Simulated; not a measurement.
A point defect in SnO2. A set of calculations on one system.

Supercell: a = 7.77 Å, b = 7.77 Å, c = 9.70 Å, α = 77.99°, β = 77.99°, γ = 87.52°.

Theory: DFT PBE, scalar-relativistic, plane waves, PAW.

Core electrons are frozen (PAW), so the maps are meaningful between the atoms, not at the nuclei.

### 1. The defect

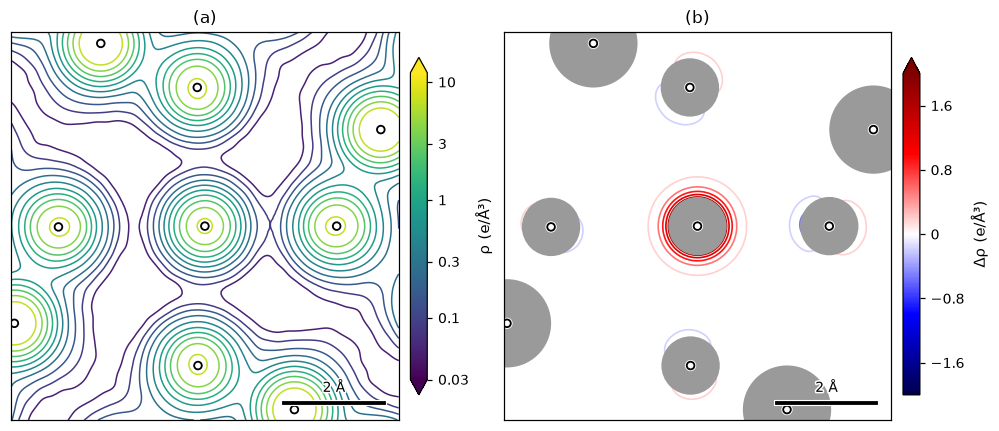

A point defect in SnO2, in a 36-site supercell (relaxed): (a) valence pseudo-density and (b) its difference from the perfect crystal, on a plane through the defect site (centre) and two of its neighbours; periodic copies of the defect may show near the edges. Circles mark nuclei; grey discs cover the cores in (b).

Host space group I4/m; k mesh 2×2×1, Gaussian smearing of 0.05 eV; spin-polarised. The host cell comes from a database of computed structures, not from a measurement. Periodic copies of the defect are only 7.8 Å apart, so its states may overlap. The defect started at one place with small seeded moments; other sites and spin states weren't tried.

> Which defect is it: interstitial O, interstitial H or a tin vacancy?

Interstitial O: the cell holds an extra atom off the host sites. Counted by group (filled d shells left out), the cell holds 6 valence electrons more than the perfect one.

### 2. Spin

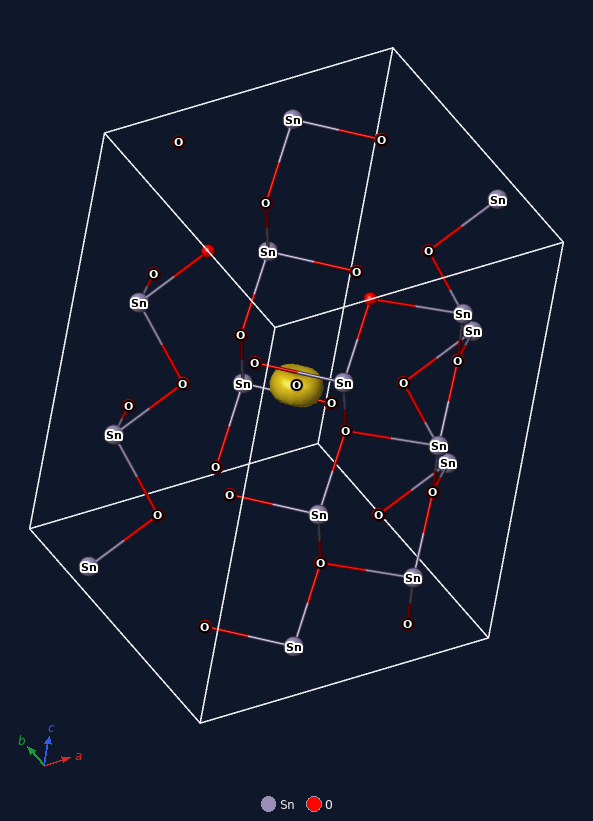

Interstitial O in SnO2 (36-site supercell, relaxed). Spin density (up less down): yellow surfaces at +0.8, none at −0.8 e/Å³, in the supercell (defect at the centre) seen at an oblique angle.

> What does the spin density show?

The supercell carries 2.0 μB.
- The unpaired spin is localised: over 95 % of it stands above the even share that like atoms far from the site hold, and over 95 % lies on the five atoms within 3.0 Å of the site, out of 37. The largest shares are on the O atom at the site (95 %).
- Shares are sums over atomic cells sized by the Bader volumes, so neighbours' cells catch the tails of the central atom's orbitals, and their own moments can be near zero or opposite.

### 3. States near the Fermi level

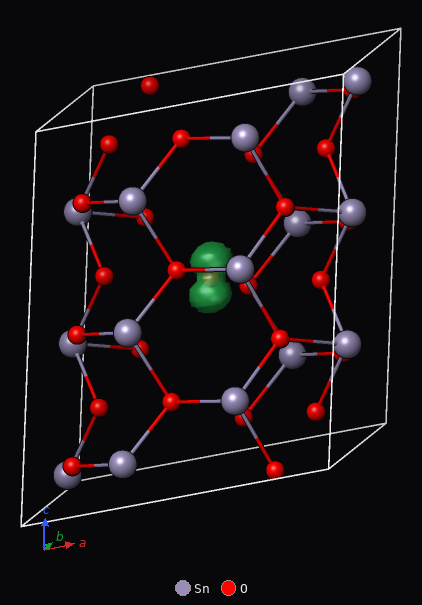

Interstitial O in SnO2 (36-site supercell, relaxed). Density of the Kohn–Sham states between −0.25 and −0.18 eV from the Fermi level (set midway between the highest filled and lowest empty level), scaled to one electron: green surface at 0.2 1/Å³, in the supercell (defect at the centre) seen slightly off an axis.

> Describe this state.

The state is localised: over 95 % of it stands above the even share that like atoms far from the site hold, and over 95 % lies on the five atoms within 3.0 Å of the site, out of 37. The largest shares are on the O atom at the site (over 95 %).
- Shares are sums over atomic cells sized by the Bader volumes.
- Projected on a minimal set of atomic orbitals, a measure other than the cells, its character is O 2p (over 95 %).
- The window holds 1 spin-orbital, filled, all of one spin.
- The perfect supercell's gap on this k mesh is 1.8 eV (semilocal functionals narrow gaps, and a coarse mesh can miss the band edges).

### 4. Changing the charge

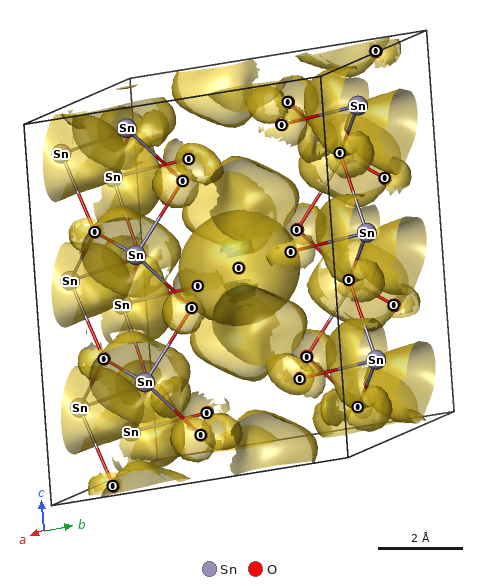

Interstitial O in SnO2 (36-site supercell, charge −1 at the neutral defect's positions). Change of density from the neutral defect, for each electron added, positive where density is gained: yellow surfaces at +0.003 and cyan ones at −0.003 1/Å³, in the supercell (defect at the centre) seen slightly off an axis (the regions close to the nuclei are left out). Cores are masked to 0.9 Å (Sn) and 0.6 Å (O).

Host space group I4/m; k mesh 2×2×1, Gaussian smearing of 0.05 eV; spin-polarised; the charge is compensated by a uniform background, with no correction for the cell's size. The O atom has relaxed 0.5 Å away from where it was put; distances are from its end position. The host cell comes from a database of computed structures, not from a measurement. Periodic copies of the defect are only 7.8 Å apart, so its states may overlap. The defect started at one place with small seeded moments; other sites and spin states weren't tried.

> Does the defect hold the charge?

The map is the change of the whole density, so it holds the host's screening as well as the carrier: under 10 % of it stands above the even share that like atoms far from the site hold, and about 20 % lies on the five atoms within 3.0 Å of the site, out of 37. The largest shares are on the O atom at the site (15 %).
Shares are sums over atomic cells sized by the Bader volumes.
The moment goes from 2.0 to 1.5 μB; a value that isn't whole means levels partly filled, by the smearing or over the k-points.
The charged cell has no gap at its Fermi level and the moment changes by less than the charge: the charge is exchanged largely with partly filled bands or levels, so in this small cell it isn't a clean charge state of the defect, whatever the isolated defect does.

Run times: 5 timed runs behind this (inputs of 36 to 37 atoms) took 8.5 s to 2.2 min of wall time each (median 2 min), on 4 threads of Arm Neoverse V2. Launch command: `dft run input.yaml --threads 4 --pin off --max-ram 10240MiB --backend cpu --events-out ev --progress --plain --runs-dir out`. The machines were shared, so the times are rough. The program was a development build.
